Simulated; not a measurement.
System: Hg4Pt.

```
CELL_PARAMETERS angstrom
6.36660 0.00000 0.00000
0.00000 6.36660 0.00000
0.00000 0.00000 6.36660
ATOMIC_POSITIONS crystal
Hg 0.25000 0.25000 0.25000
Hg 0.75000 0.75000 0.75000
Hg 0.75000 0.25000 0.25000
Hg 0.25000 0.75000 0.75000
Hg 0.25000 0.25000 0.75000
Hg 0.75000 0.75000 0.25000
Hg 0.25000 0.75000 0.25000
Hg 0.75000 0.25000 0.75000
Pt 0.00000 0.00000 0.00000
Pt 0.50000 0.50000 0.50000
```

Space group Im-3m; started from the database_229 prototype, which need not be the ambient phase.

All numbers below come from DFT PBE, scalar-relativistic, plane waves, PAW.

What will maps of the valence pseudo-density and electron localisation function show?

Answer. Hg–Pt (2.76 Å): ρ at the midpoint is about 0.38 e/Å³; the ELF is about 0.30 at the midpoint: no shared electron pair shows on this line.

Metal or insulator at this level of theory?

Answer. It has no gap at the Fermi level in this calculation.

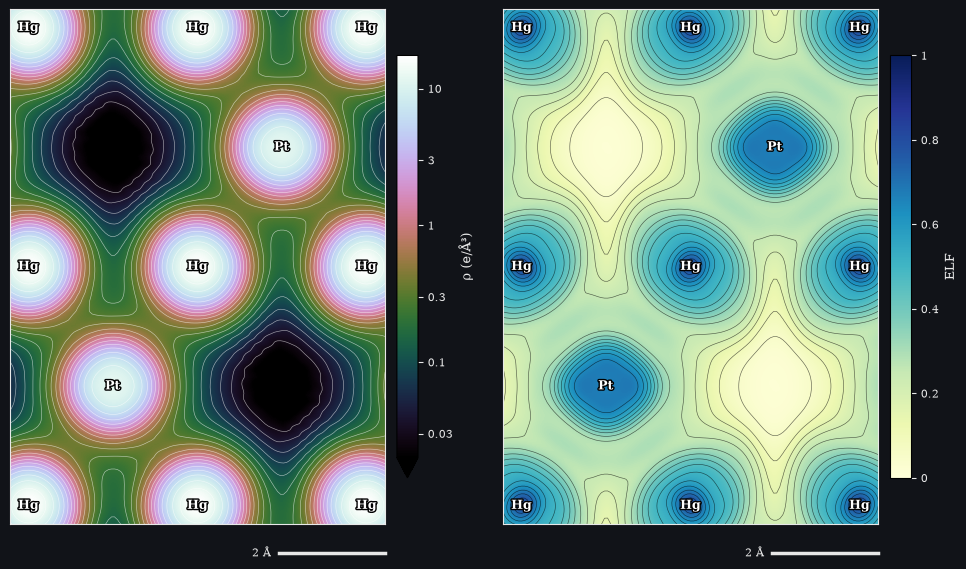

Computed valence pseudo-density and electron localisation function on the (101̄) plane of the conventional cell, in this order. 

The density is the valence pseudo-density of a PAW calculation; it isn't the true density close to the nuclei.

Cost: the PBE cell relaxation behind this (5 atoms in its input) took 47 s of wall time on one thread of Arm Neoverse V2, with a peak memory of 0.48 GiB. Command: `dft run input.yaml --threads 1 --pin off --max-ram 2560MiB --backend cpu --events-out ev --progress --plain --runs-dir out`. The host was shared, and the program was a development build.
